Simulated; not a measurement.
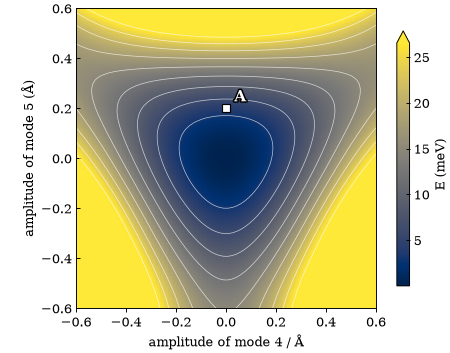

Cs (P6_3/mmc, No. 194; 2 atoms in the cell). The energy is mapped over two normal modes frozen in (zone-centre modes of the 2-atom cell of this scan). The first coordinate is: amplitude of mode 4 (14 cm⁻¹), largest displacement; the second: amplitude of mode 5 (14 cm⁻¹), largest displacement. Nothing is relaxed (the cell and all other modes fixed). Grid: 7 × 7 points; 28 points were computed and 21 follow by symmetry. Points are written as (first, second). Energies: meV per cell, counted from the lowest grid point. Theory: DFT PBEsol, scalar-relativistic, plane waves, PAW. Settings: cutoff 420 eV, k-mesh 12×12×6 in the order of the run's cell vectors, gaussian smearing 0.15 eV, no spin polarisation.

In the figure: a smooth colour map with a few white contour lines, one colour for all values above the top of the scale, the point A. Between grid points the surface is interpolated.

Which way does the force act at A, and how strong is it?

Answer. A, at (0.0 Å, 0.2 Å), is not a stationary point. The computed force is nearly zero along the first coordinate and 44 meV for each Å towards smaller values of the second coordinate.

Time and hardware: the run behind this (2 atoms in its input) took 16 min (wall time) on one thread of Intel Xeon Platinum 8375C (Ice Lake). Command: `dft run input.yaml --threads 1 --pin off --max-ram 2048MiB --backend cpu --events-out ev --progress --plain --runs-dir out`. The host was shared, and the program was a development build.
